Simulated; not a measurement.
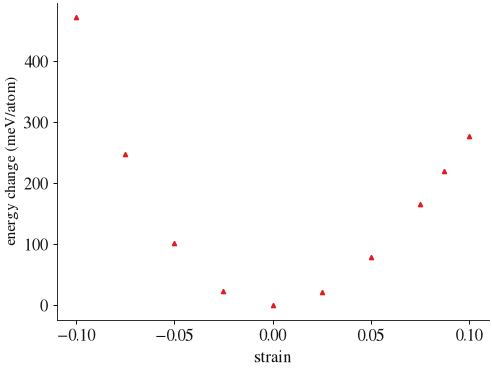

The picture above shows the energy change against strain for Al₂O₃, space group Cmc2_1 (No. 36).

The given structure:
```xyz
10
Lattice="4.8344 -2.7555 0.0000 4.8344 2.7555 0.0000 0.0000 0.0000 4.9296" Properties=species:S:1:pos:R:3 pbc="T T T"
Al    8.0436   -0.8853    4.5931
Al    1.6252   -0.8853    4.5931
Al    8.0436    0.8853    2.1283
Al    1.6252    0.8853    2.1283
O     4.8344   -1.5480    2.4113
O     7.5310   -0.6604    2.8965
O     2.1378   -0.6604    2.8965
O     7.5310    0.6604    0.4317
O     2.1378    0.6604    0.4317
O     4.8344    1.5480    4.8761
```

Computed with an electronic-structure code: homogeneous strain of a crystal along one Voigt pattern with engineering shear, fractional coordinates fixed, by plane-wave density functional theory with PAW datasets, free energies less that of the undisturbed cell, pressure positive in compression; scalar-relativistic. Level: r2SCAN, no spin polarisation.

wave cutoff 500 eV; k mesh 6×6×6; occupations Gaussian; smearing width 0.05 eV; k shift (0, 0, 0) (mesh steps); start relaxed; strain pattern (1, 1, 0, 0, 0, 0) (xx yy zz yz xz xy with engineering shear).

From this curve and the settings, what does the calculation give for the tensile stress summed over the strain pattern, pressure and gap on the k mesh at the same points?

The tensile stress summed over the strain pattern rises from −146 GPa at strain −0.1000 to 54 GPa at 0.1000, and changes sign near 0.000. The pressure falls from 55.3 GPa at strain −0.1000 to −20.8 GPa at 0.1000, and changes sign near 0.000. The gap on the k mesh stays open and runs from 6.063 eV at strain −0.1000 to 3.344 eV at 0.1000.

```
 strain  tensile stress summed over the strain pattern (GPa)  pressure (GPa)  gap on the k mesh (eV)
-0.1000                                                 -146            55.3                   6.063
-0.0750                                                  -96            36.4                   5.869
-0.0500                                                  -56            21.3                   5.621
-0.0250                                                  -25             9.4                   5.324
 0.0000                                                    0             0.0                   4.973
 0.0250                                                   19            -7.4                   4.592
 0.0500                                                   34           -13.1                   4.189
 0.0750                                                   46           -17.5                   3.771
 0.0875                                                   50           -19.2                   3.558
 0.1000                                                   54           -20.8                   3.344
```

Timing: 10 of the runs behind this (r2SCAN single point; inputs of 10 atoms) needed 20 to 31 s of wall time each (median 24 s), on 2 threads of Arm Neoverse V1. Launch command: `dft run input.yaml --threads 2 --pin off --max-ram 5120MiB --backend cpu --events-out ev --progress --plain --runs-dir out`. The hosts were shared, so the times are rough. The program was a development build.
